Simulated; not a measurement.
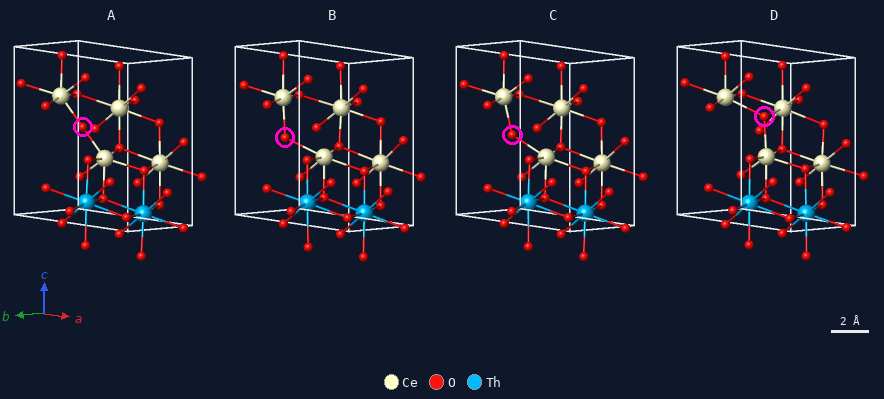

4 geometries from a converged minimum-energy path of a defect cell of composition Ce$_{4}$Th$_{2}$O$_{11}$ (17 atoms in the cell), shuffled. Style: ball-and-stick. Shown: the simulation cell (origin moved), from a free direction. The moving atom is ringed, with any periodic copies. Bonds to atoms that aren't drawn are left out.

Computed with DFT PBE, scalar-relativistic, plane waves, PAW. Run with plane-wave cutoff 420 eV; k-point mesh 4 × 4 × 2; Gaussian smearing 0.05 eV; 5 movable images; climbing image.

Question: Which of them lies highest in energy?

Answer: A. In order along the path, whose images run from 0 to 6: B (image 0, 0.00 eV), C (image 1, +0.15 eV), A (image 3, +0.63 eV), D (image 6, 0.00 eV). It is a vacancy jump: a nearby atom moves into the empty site and leaves its own site empty. An O atom travels furthest, 2.38 Å from end to end, along [1 −3 1], on a straight line. At the highest image its nearest neighbour (Ce) is 2.13 Å away, against 2.24 Å at the start, and the surrounding atoms stand up to 0.12 Å off the mean of their end positions.

Limits of the set-up: the k-point mesh may be coarse for a cell with partly filled bands; the periodic images lie only 3.9 Å apart, so the values are limited by the cell's size; 4f states are treated without a Hubbard U.

The run took 9.7 min on 8 threads of Arm Neoverse V1, with other jobs on the host, peak memory 3.3 GiB.
